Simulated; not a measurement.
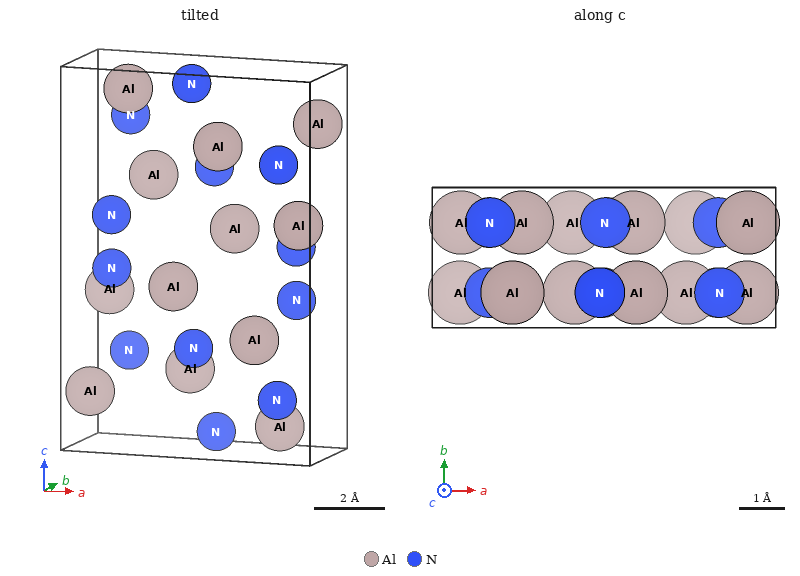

The crystal in a spheres-only representation, seen slightly off an axis and along the c axis. Atoms at the boundary of the conventional unit cell (the box) are drawn once for each face, edge or corner they touch.

- The compound is AlN.
- Space group: P2_1/m (No. 11). Lattice: primitive monoclinic.
- The cell has 24 atoms, namely 12 Al, 12 N.

Provenance: a structure based on an entry of the Materials Project. It was relaxed with DFT PBE, scalar-relativistic, plane waves, PAW under a constraint or pressure on the cell, so some stress remains.

The PBE cell relaxation behind this (24 atoms in its input) took 5.1 min on 4 threads of Arm Neoverse N1. The host was shared, so the time is rough. The program was a development build.
